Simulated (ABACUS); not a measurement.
## Electronic-structure run of HgI2 (part 2 of 2)

Continued. System: HgI2 (6 atoms in the cell). Method: Kohn-Sham DFT of a periodic cell, r2SCAN, SG15 ONCV 1.2 PBE, no spin polarisation (ABACUS 3.10.1); cutoff 1115.67 eV, 4×4×1 k-mesh, fermi-dirac of 0.05 eV. The structure derives from an entry of the Crystallography Open Database.

Geometry of the input (Å; fractional positions):
```
2.3668  -3.7041  0.0000
2.3668  3.7041  0.0000
0.0000  0.0000  13.9430
Hg 0.3414  0.6586  0.5039
Hg 0.6586  0.3414  0.0039
I  0.5931  0.4069  0.3711
I  0.4069  0.5931  0.8711
I  0.0894  0.9106  0.6368
I  0.9106  0.0894  0.1368
```

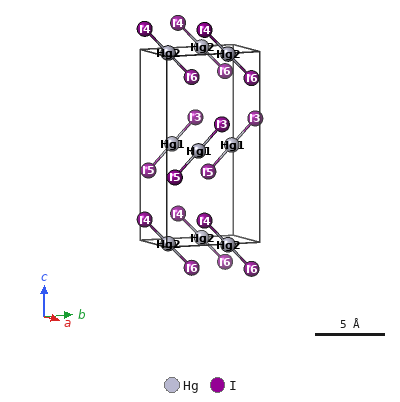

The input geometry (ball-and-stick view of the cell 2 times as large as that of the calculation, set on its symmetry axes, seen slightly off an axis; atoms are numbered from 1 in the order of the input). An atom can appear more than once, as a periodic image.

What the program printed, continued:
```
----------------------------------------------------------
 E_KohnSham     -1412.3538845760     -19216.0604226682
 E_Harris       -1415.4872951440     -19258.6926605665
 E_Fermi        0.4682447252         6.3707963206
----------------------------------------------------------

 PW ALGORITHM --------------- ION=   1  ELEC=   2--------------------------------

 Density error is 0.0502630707296
                          Error Threshold = 0.000292437278494
----------------------------------------------------------
     Energy           Rydberg                 eV
----------------------------------------------------------
 E_KohnSham     -1412.5598330475     -19218.8624953749
 E_Harris       -1406.5977557513     -19137.7442722295
 E_Fermi        0.4693972272         6.3864769150
----------------------------------------------------------

 PW ALGORITHM --------------- ION=   1  ELEC=   3--------------------------------

 Density error is 0.00181102093542
                          Error Threshold = 4.65398803051e-05
----------------------------------------------------------
     Energy           Rydberg                 eV
----------------------------------------------------------
 E_KohnSham     -1412.6122830658     -19219.5761144841
 E_Harris       -1412.4006546931     -19216.6967627568
 E_Fermi        0.4770069110         6.4900119745
----------------------------------------------------------

 PW ALGORITHM --------------- ION=   1  ELEC=   4--------------------------------

 Density error is 0.000268911325152
                          Error Threshold = 1.6768712365e-06
----------------------------------------------------------
     Energy           Rydberg                 eV
----------------------------------------------------------
 E_KohnSham     -1412.6148474727     -19219.6110050295
 E_Harris       -1412.7475858987     -19221.4170039673
 E_Fermi        0.4707293095         6.4046008255
----------------------------------------------------------

 PW ALGORITHM --------------- ION=   1  ELEC=   5--------------------------------

 Density error is 2.84449843084e-05
                          Error Threshold = 2.48991967733e-07
----------------------------------------------------------
     Energy           Rydberg                 eV
----------------------------------------------------------
 E_KohnSham     -1412.6149374991     -19219.6122299022
 E_Harris       -1412.5999761584     -19219.4086704181
 E_Fermi        0.4695261992         6.3882316692
----------------------------------------------------------

 PW ALGORITHM --------------- ION=   1  ELEC=   6--------------------------------

 Density error is 3.87122959196e-07
                          Error Threshold = 2.63379484337e-08
----------------------------------------------------------
     Energy           Rydberg                 eV
----------------------------------------------------------
 E_KohnSham     -1412.6149577208     -19219.6125050316
 E_Harris       -1412.6234740412     -19219.7283755160
 E_Fermi        0.4691509892         6.3831266753
----------------------------------------------------------

 PW ALGORITHM --------------- ION=   1  ELEC=   7--------------------------------

 Density error is 5.36461360998e-08
                          Error Threshold = 3.58447184441e-10
----------------------------------------------------------
     Energy           Rydberg                 eV
----------------------------------------------------------
 E_KohnSham     -1412.6149590847     -19219.6125235888
 E_Harris       -1412.6180547523     -19219.6546423077
 E_Fermi        0.4691965646         6.3837467603
----------------------------------------------------------

 PW ALGORITHM --------------- ION=   1  ELEC=   8--------------------------------

 Density error is 2.97654652675e-09
                          Error Threshold = 4.96723482406e-11
----------------------------------------------------------
     Energy           Rydberg                 eV
----------------------------------------------------------
 E_KohnSham     -1412.6149591331     -19219.6125242472
 E_KS(sigma->0) -1412.6149591331     -19219.6125242471
 E_Harris       -1412.6140715066     -19219.6004474697
 E_band         -194.0991190215      -2640.8539954719
 E_one_elec     -961.2335042756      -13078.2527666549
 E_Hartree      473.9031938910       6447.7837373170
 E_xc           -131.0880844872      -1783.5448889312
 E_Ewald        -794.1965642614      -10805.5986059779
 E_entropy(-TS) -0.0000000000        -0.0000000001
 E_descf        0.0000000000         0.0000000000
 E_exx          0.0000000000         0.0000000000
 E_Fermi        0.4692090459         6.3839165772
----------------------------------------------------------

 charge density convergence is achieved
 final etot is -19219.612524 eV
 EFERMI = 6.3839165772 eV

 STATE ENERGY(eV) AND OCCUPATIONS    NSPIN == 1
 1/2 kpoint (Cartesian) = 0.0000 0.0000 0.0000 (20563 pws)
       1       -111.674       0.125000
       2       -111.674       0.125000
       3       -59.0572       0.125000
       4       -59.0572       0.125000
       5       -58.8339       0.125000
       6       -58.8339       0.125000
       7       -58.8237       0.125000
       8       -58.8237       0.125000
       9       -37.9378       0.125000
      10       -37.9374       0.125000
      11       -37.9356       0.125000
      12       -37.9352       0.125000
      13       -37.8425       0.125000
      14       -37.8425       0.125000
      15       -37.8369       0.125000
      16       -37.8369       0.125000
      17       -37.8318       0.125000
      18       -37.8318       0.125000
      19       -37.8303       0.125000
      20       -37.8303       0.125000
      21       -37.5915       0.125000
      22       -37.5915       0.125000
      23       -37.5895       0.125000
      24       -37.5895       0.125000
      25       -37.5865       0.125000
      26       -37.5865       0.125000
      27       -37.5840       0.125000
      28       -37.5840       0.125000
      29       -7.31744       0.125000
      30       -7.13433       0.125000
      31       -6.82254       0.125000
      32       -6.58471       0.125000
      33       -1.29334       0.125000
      34       -1.18999       0.125000
      35      -0.821311       0.125000
      36      -0.801794       0.125000
      37      -0.783544       0.125000
      38      -0.782470       0.125000
      39      -0.390685       0.125000
      40      -0.390448       0.125000
      41      -0.337673       0.125000
      42      -0.336604       0.125000
      43        1.51175       0.125000
      44        1.94239       0.125000
      45        3.28438       0.125000
      46        4.03616       0.125000
      47        4.75698       0.125000
      48        4.93010       0.125000
      49        4.99118       0.125000
      50        5.09601       0.125000
      51        5.11202       0.125000
      52        5.15067       0.125000
      53        5.20752       0.125000
      54        5.23976       0.125000
      55        7.80762    5.38039e-14
      56        8.83448    6.47964e-23
      57        10.1714    1.58337e-34
      58        10.2986    1.24173e-35
      59        11.4184    2.33196e-45
      60        11.4718    8.01261e-46
      61        13.2368    3.74375e-61
      62        13.4758    3.14420e-63
      63        13.5780    4.07072e-64
      64        14.3214    1.42122e-70
      65        14.8914    1.59093e-75
      66        15.0836    3.40431e-77
      67        15.2154    2.44056e-78
      68        15.3255    2.69840e-79
      69        15.4090    5.08162e-80
      70        15.4601    1.82920e-80
      71        15.6135    8.49899e-82

 2/2 kpoint (Cartesian) = 0.052814 -0.033746 0.0000 (20650 pws)
       1       -111.674       0.500000
       2       -111.674       0.500000
       3       -59.0572       0.500000
       4       -59.0572       0.500000
       5       -58.8339       0.500000
       6       -58.8339       0.500000
       7       -58.8237       0.500000
       8       -58.8237       0.500000
       9       -37.9378       0.500000
      10       -37.9374       0.500000
      11       -37.9355       0.500000
      12       -37.9352       0.500000
      13       -37.8425       0.500000
      14       -37.8425       0.500000
      15       -37.8368       0.500000
      16       -37.8368       0.500000
      17       -37.8318       0.500000
      18       -37.8318       0.500000
      19       -37.8302       0.500000
      20       -37.8302       0.500000
      21       -37.5915       0.500000
      22       -37.5915       0.500000
      23       -37.5895       0.500000
      24       -37.5895       0.500000
      25       -37.5865       0.500000
      26       -37.5865       0.500000
      27       -37.5840       0.500000
      28       -37.5840       0.500000
      29       -7.16924       0.500000
      30       -7.02080       0.500000
      31       -6.75113       0.500000
      32       -6.56735       0.500000
      33       -1.23959       0.500000
      34       -1.14307       0.500000
      35      -0.815727       0.500000
      36      -0.808260       0.500000
      37      -0.738875       0.500000
      38      -0.731666       0.500000
      39      -0.383309       0.500000
      40      -0.376341       0.500000
      41      -0.327207       0.500000
      42      -0.326772       0.500000
      43        1.62840       0.500000
      44        1.76846       0.500000
      45        3.14907       0.500000
      46        3.64574       0.500000
      47        3.91788       0.500000
      48        4.09161       0.500000
      49        4.39057       0.500000
      50        4.82353       0.500000
      51        4.88205       0.500000
      52        4.97983       0.500000
      53        4.98255       0.500000
      54        5.19854       0.500000
      55        8.22761    4.83964e-17
      56        8.57627    4.53327e-20
      57        10.5673    2.30416e-37
      58        10.6186    8.25757e-38
      59        11.3838    1.86374e-44
      60        11.4481    5.15141e-45
      61        13.2307    1.69291e-60
      62        13.3502    1.55162e-61
      63        13.6808    2.08295e-64
      64        14.3249    5.30390e-70
      65        14.3659    2.33350e-70
      66        14.4686    2.99408e-71
      67        14.9258    3.19688e-75
      68        15.5455    1.32537e-80
      69        15.6041    4.10909e-81
      70        15.7498    2.22680e-82
      71        15.9376    5.20737e-84

------------------------------------------------------------------------------------------
 TOTAL-FORCE (eV/Angstrom)
------------------------------------------------------------------------------------------
                       Hg1         0.0000000000         0.0082678070        -0.0032733197
                       Hg2         0.0000000000        -0.0082678070        -0.0032733197
                        I1         0.0000000000        -0.0132521351        -0.0349843186
                        I2         0.0000000000         0.0132521351        -0.0349843186
                        I3         0.0000000000         0.1045149797         0.0382576382
                        I4         0.0000000000        -0.1045149797         0.0382576382
------------------------------------------------------------------------------------------

----------------------------------------------------------------
 TOTAL-STRESS (KBAR)
----------------------------------------------------------------
         4.2624863130         0.0000000000         0.0000000000
        -0.0000000000         7.3434632203         0.0000000000
         0.0000000000         0.0000000000         4.9914239838
----------------------------------------------------------------
 TOTAL-PRESSURE: 5.532458 KBAR

 --------------------------------------------
 !FINAL_ETOT_IS -19219.6125242471571255 eV
 --------------------------------------------
```

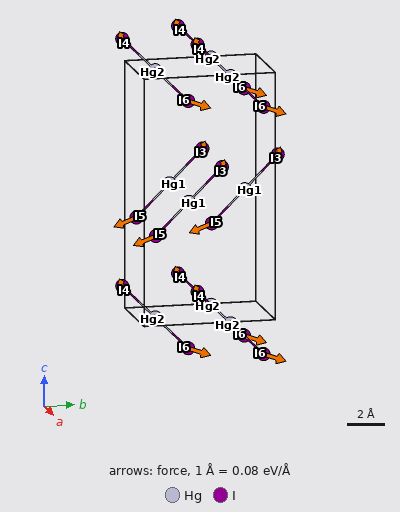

Forces on the atoms as orange arrows (ball-and-stick view of the cell 2 times as large as that of the calculation, set on its symmetry axes, seen slightly off an axis; atoms are numbered from 1 in the order of the input). The largest act on I5, I6 (0.11 eV/Å); I3, I4 (0.04 eV/Å). The geometry is not a stationary point of this energy.

Summary:

```csv
quantity,value
outcome,converged
space group (tolerance 0.01 Å),Cmc2₁ (36)
electrons treated,108
free energy,−19219.6125 eV
Fermi energy,6.384 eV
gap on the k-point mesh,2.40 eV
pressure,0.55 GPa
largest force (length of the vector),0.111 eV/Å
wall time,3.4 min (CPU time 13 min)
peak memory,2.2 GiB
```

Notes:

Spin–orbit coupling is left out, which matters for Hg.

Hardware: 4 MPI ranks of Intel Xeon Platinum 8488C (Sapphire Rapids). The host was shared with other jobs.
